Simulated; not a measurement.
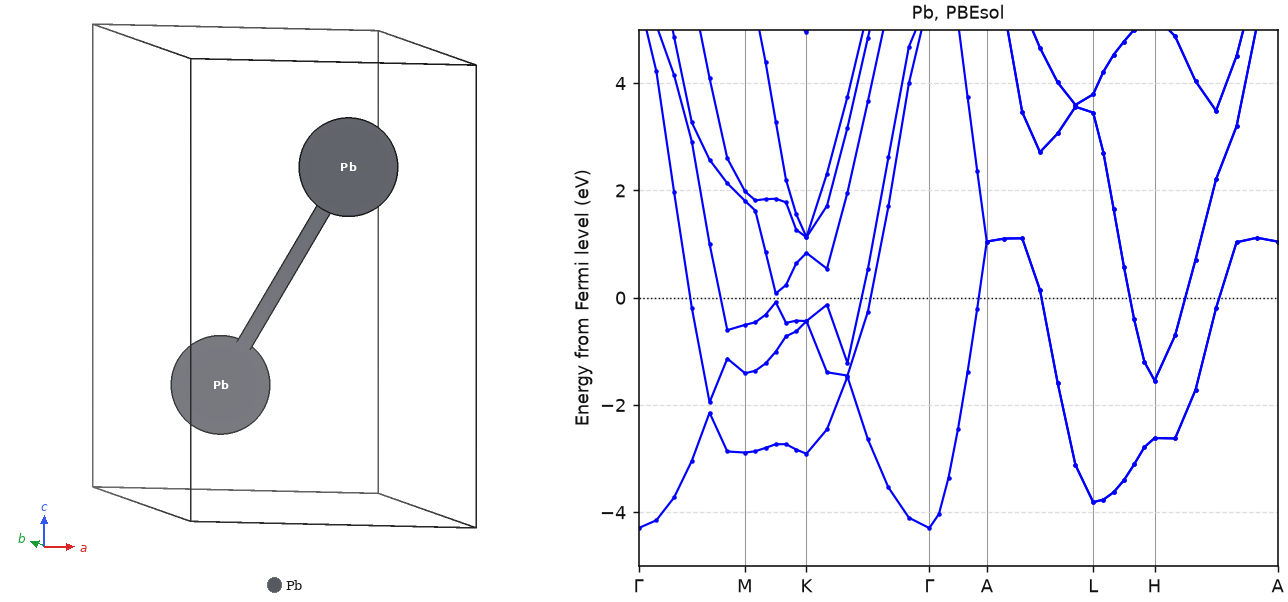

Band structure, beside the structure. Energies are counted from the Fermi level. The path runs straight from each named point to the next. The path has few k points, so lines between them are rough.

System: hcp Pb, space group P6_3/mmc, 2 atoms in the cell; a = 3.480 Å, c = 5.590 Å (hexagonal axes).

Level of theory: PBEsol, all-electron LAPW, no spin polarisation, no spin-orbit coupling, 9×9×5 k mesh, Fermi-Dirac smearing of 0.05 eV.

Question: Is there a gap at the Fermi level?

Answer: A metal: bands cross the Fermi level along this path.

Spin-orbit coupling is left out, which matters for Pb. This isn't the form of Pb at room conditions, which is fcc. Bands are joined in order of energy, so crossings between the computed points show as kinks or gaps.

Run time: the PBEsol band structure behind this (2 atoms in its input) took 17 s on one thread of Arm Neoverse V1, with a peak memory of 0.31 GiB. The host was shared with other jobs. The program was a development build.
